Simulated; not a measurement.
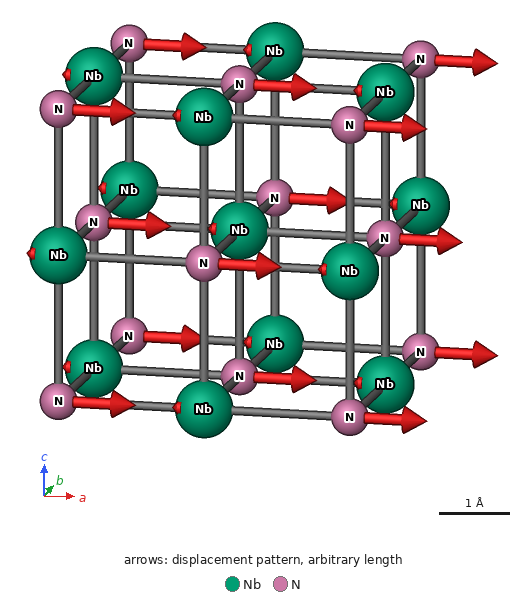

The lowest optical mode of a crystal of NbN relaxed at 25 GPa, space group Fm-3m (No. 225), at the zone centre. The red arrows give the relative displacements of the atoms. Style: ball-and-stick. Shown: the conventional cell (4 times the calculation's cell), slightly off an axis. Lengths and directions refer to the drawn axes.

Method: DFT PBE, scalar-relativistic, plane waves, PAW. Settings: plane-wave cutoff 420 eV; k-point mesh 16 × 16 × 16; occupations fermi dirac; smearing width 0.15 eV; target pressure 25 GPa; no spin polarisation.

The frequencies depend somewhat on the k-mesh and the smearing.

**Is this crystal at a minimum with respect to the drawn distortion?**

Yes: this softest mode has a real frequency, and so have all others here. That speaks for this wave vector alone: the rest of the zone isn't judged here. This is the T₁u mode (triply degenerate; one member of the set is drawn) at 464 cm⁻¹, the only optical level, infrared-active by symmetry. The N sublattice moves against the Nb sublattice, along a; it stretches short N–Nb bonds (2.16 Å); the kinetic energy is shared as N 87 %, Nb 13 %. In this calculation the crystal has no gap, so free carriers would screen its infrared response.

The PBE phonon run behind this needed 36 s of wall time on one thread of Arm Neoverse V1, with a peak memory of 0.57 GiB. The command was `dft run input.yaml --threads 1 --pin off --max-ram 3072MiB --backend cpu --events-out ev --progress --plain --runs-dir out`. The host was shared with other jobs. The program was a development build.
